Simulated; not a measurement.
System: rocksalt AgI, space group Fm-3m, 2 atoms in the primitive cell.

```cif
data_structure
_symmetry_space_group_name_H-M 'P 1'
_symmetry_Int_Tables_number 1
_cell_length_a 4.3621
_cell_length_b 4.3621
_cell_length_c 4.3621
_cell_angle_alpha 60.000
_cell_angle_beta 60.000
_cell_angle_gamma 60.000
_cell_volume 58.69
loop_
_atom_site_label
_atom_site_type_symbol
_atom_site_fract_x
_atom_site_fract_y
_atom_site_fract_z
_atom_site_occupancy
I1 I 0.50000 0.50000 0.50000 1
Ag1 Ag 0.00000 0.00000 0.00000 1
```

Computed with an electronic-structure code: PBEsol, Ag d U = 6 eV, all-electron LAPW, no spin polarisation, no spin-orbit coupling, 8×8×8 k mesh in the self-consistent step, Fermi-Dirac smearing of 0.05 eV.

Predict the main features of the density of states.

There is a gap; over the k points computed it is 1.17 eV. Within the window shown, the tallest peak of the filled states lies 5.2 eV under the valence-band top, at about 20 states per eV and cell.

The density of states comes from the program's own step for it, whose mesh and broadening can differ from those of the self-consistent step. U is the effective U less J, on atomic orbitals that reach past the spheres. Spin-orbit coupling is left out, which matters for I. The usual form of AgI is wurtzite or zincblende.

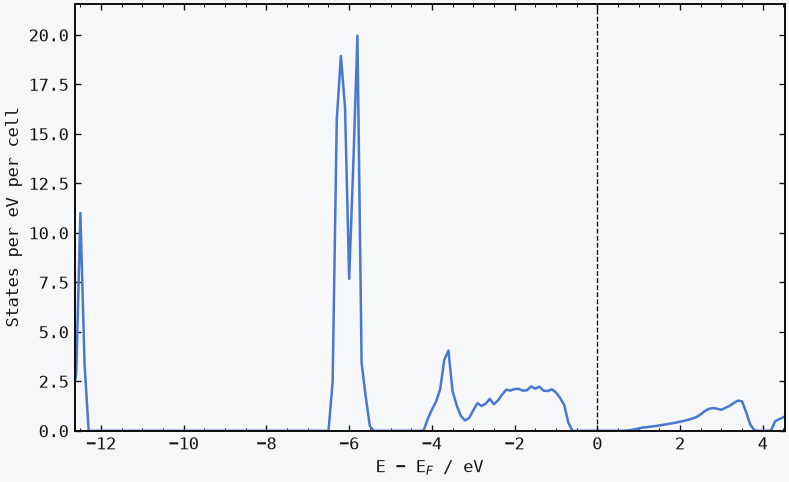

Density of states. Energies are counted from the Fermi level.

The run behind this (2 atoms in its input) took 12 s of wall time on one thread of Arm Neoverse V1. The command was `dft run input.yaml --threads 1 --pin off --max-ram 3072MiB --backend cpu --events-out ev --progress --plain --runs-dir out`. The host was shared, and the program was a development build.
